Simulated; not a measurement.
```
Al Cu
1.0
     2.83840    2.83840    0.00000
    -2.83840    2.83840    0.00000
     0.00000    0.00000    5.96351
Al Cu
4 2
Direct
  0.50000 0.00000 0.25000
  0.00000 0.50000 0.25000
  0.00000 0.50000 0.75000
  0.50000 0.00000 0.75000
  0.00000 0.00000 0.50000
  0.50000 0.50000 0.00000
```

Space group I4/mmm; a structure from a database of computed crystals, not necessarily the ambient phase; changed on purpose from its base cell (uniaxial strain along c, a, b and atoms relaxed: +4.0 %); computed without spin polarisation.

These are results of DFT r2SCAN, scalar-relativistic, plane waves, PAW, not measurements.

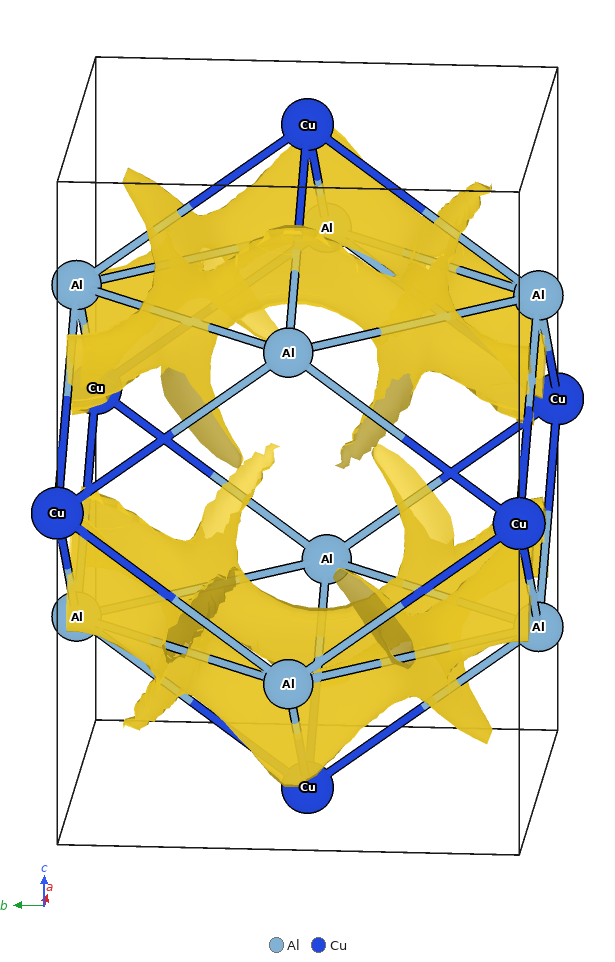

Al$_{2}$Cu. Isosurface of the ELF at 0.65 (yellow), seen at an oblique angle. Core shells and regions of very low density are left out. Sticks mark near contacts.

In a PAW calculation such maps are meaningful between the atoms, not at the nuclei.

**Identify the bonds, lone pairs and shells in this picture.**

At this value the surface marks out sheets that run through the cell in two directions, counted in one cell of 6 atoms. Regions shared between cells count once. Along the contacts the grid gives the following. Al–Cu (2.50 Å): the ELF peaks at about 0.70 between the atoms. Al–Al (2.84 Å): the ELF peaks at about 0.70 between the atoms.

Cost: the r2SCAN cell relaxation behind this (6 atoms in its input) took 2.5 min of wall time on one thread of AMD EPYC (Zen 3), with a peak memory of 0.7 GiB. Command: `dft run input.yaml --threads 1 --pin off --max-ram 2560MiB --backend cpu --events-out ev --progress --plain --runs-dir out`. The host was shared with other jobs. The program was a development build.
